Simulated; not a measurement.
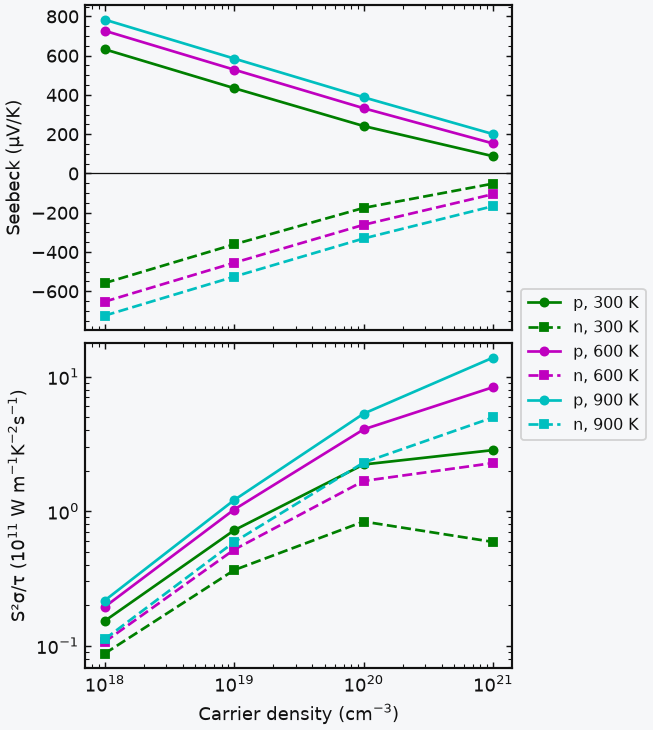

Seebeck coefficient and power factor over the relaxation time against doping (rigid bands, constant relaxation time).

System: ZrO2, space group Fm-3m, 3 atoms in the cell.

```yaml
crystal:
  lattice:
    - [0.00000, 2.55790, 2.55790]
    - [2.55790, 0.00000, 2.55790]
    - [2.55790, 2.55790, 0.00000]
  atoms:
    - { symbol: Zr, position: [0.00000, 0.00000, 0.00000] }
    - { symbol: O, position: [0.25000, 0.25000, 0.25000] }
    - { symbol: O, position: [0.75000, 0.75000, 0.75000] }
```

DFT PBE, scalar-relativistic, plane waves, PAW, no spin polarisation, 8×8×8 k mesh, 420 eV cutoff.

Question: What are the Seebeck coefficients at 300 K and 10¹⁹ cm⁻³, and what do they say about the bands?

Answer: At 300 K and 10¹⁹ cm⁻³ the Seebeck coefficient is 435 μV/K for holes and −361 μV/K for electrons; the larger size for holes shows the larger density-of-states mass of the valence band.

Question: How does the Seebeck coefficient move with doping and temperature?

Answer: At 300 K it goes from 632 to 88 μV/K for holes and from −558 to −52 μV/K for electrons between 10¹⁸ cm⁻³ and 10²¹ cm⁻³, so its size falls as carriers are added. At 10¹⁹ cm⁻³ the hole value goes from 435 to 585 μV/K on heating to 900 K.

The bands are interpolated from a finite k mesh, so the values are approximate.

Time and hardware: the run behind this (3 atoms in its input, 2 SCF iterations) took 3.4 min (wall time) on one thread of Intel Xeon 6975P-C (Granite Rapids), with a peak memory of 1 GiB. The command was `dft run input.yaml --threads 1 --pin off --max-ram 3072MiB --backend cpu --events-out ev --progress --plain --runs-dir out`. The host was shared, so the time is rough. The program was a development build.
